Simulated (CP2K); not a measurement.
```
CELL_PARAMETERS angstrom
2.68397 1.54959 -2.19145
0.00000 3.09918 2.19145
2.68397 -1.54959 2.19145
ATOMIC_POSITIONS crystal
Rh 0.00000 0.00000 0.00000
Rh 0.00000 0.50000 0.50000
Rh 0.50000 0.50000 0.00000
Rh 0.50000 0.00000 0.50000
```

Space group Fm-3m; computed pressure about 10 GPa in this cell.

Computed with Kohn-Sham DFT of a periodic cell, PBE, GTH-PBE with UZH-TZVP basis (CP2K 2026.2).

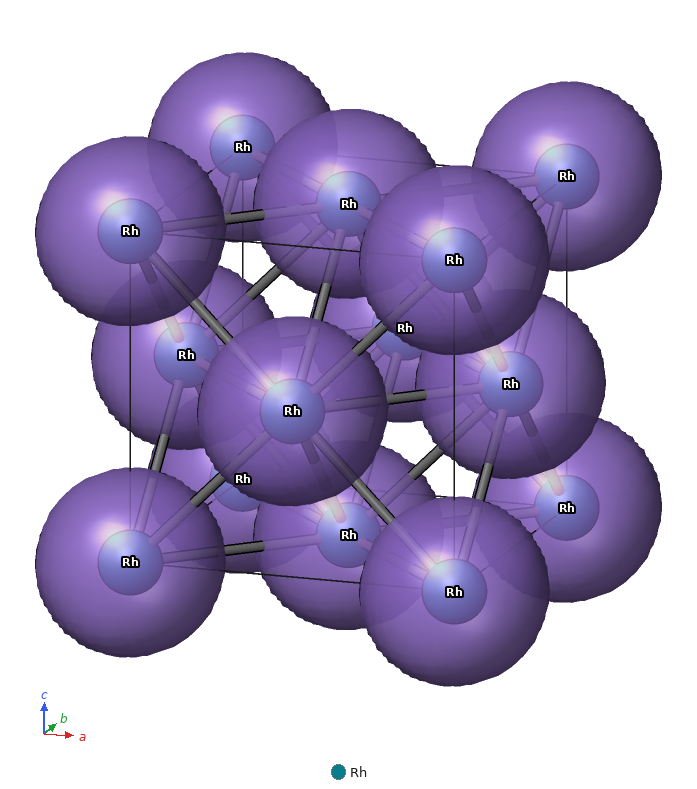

Rh. Isosurface of the valence charge density (pseudo) at 0.6 e/Å³ (purple), seen slightly off an axis. Sticks mark near contacts.

> Which contacts does the surface bridge?

At this value the density breaks into separate islands; it holds about 80 % of the electrons treated as valence. It bridges none of the near contacts. It is pinched off along the shortest Rh–Rh (2.68 Å) contacts. On the grid the lowest density along these lines, outside the cores, is 0.39 e/Å³ (Rh–Rh, 2.68 Å).

The PBE single point behind this took 2.7 min on one thread of Arm Neoverse V1. Launch command: `OMP_NUM_THREADS=1 cp2k.psmp -i rh_scf.inp -o rh_scf.out`. The host was shared, so the time is rough.
